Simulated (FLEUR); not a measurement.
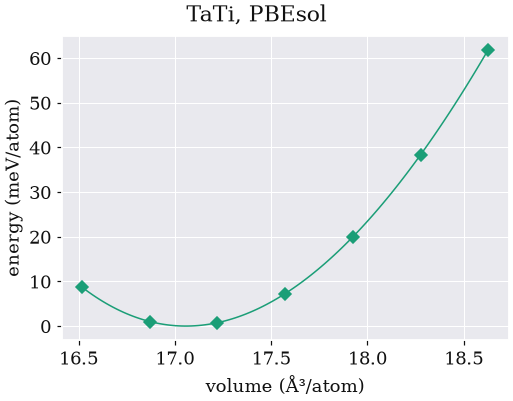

The plot gives the computed energy against volume for TaTi, space group Cmmm (No. 65).

Structure:
```yaml
crystal:
  lattice:
    - [1.63288, -2.29749, 0.00000]
    - [1.63288, 2.29749, 0.00000]
    - [0.00000, 0.00000, 4.68413]
  atoms:
    - { symbol: Ta, position: [0.00000, 0.00000, 0.00000] }
    - { symbol: Ti, position: [0.50000, 0.50000, 0.50000] }
```

How it was computed, with FLEUR MaX-R8.1 (later development tree): all-electron LAPW DFT, no spin polarisation; energies at scaled volumes of the given cell, shape and fractions fixed, counted from the fit's minimum, third-order Birch-Murnaghan fit. Level: PBEsol.

- k mesh: 10×10×6
- occupations: Fermi–Dirac
- smearing width: 0.05 eV
- potentials: all electron
- program settings: basis FLAPW, kmax 4.1 1/bohr

This calculation gives: equilibrium volume 17.06 Å³/atom and bulk modulus 156 GPa.

Now the level changes from PBEsol to r2SCAN. How do these quantities change?

The equilibrium volume rises from 17.06 to 17.55 Å³/atom (+2.9 %) and the bulk modulus hardly changes (156 and 155 GPa).

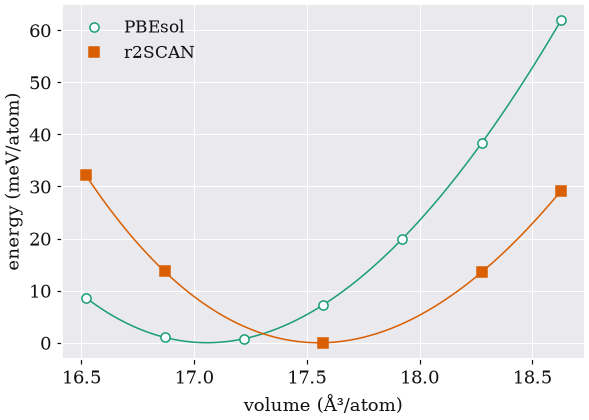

The two results together.

For both, limits of the calculation: the atomic fractions, and in a volume scan the shape, are frozen while scaling, which makes layered, chain and framework solids too stiff.

V0 and the bulk modulus come from third-order Birch–Murnaghan fits.
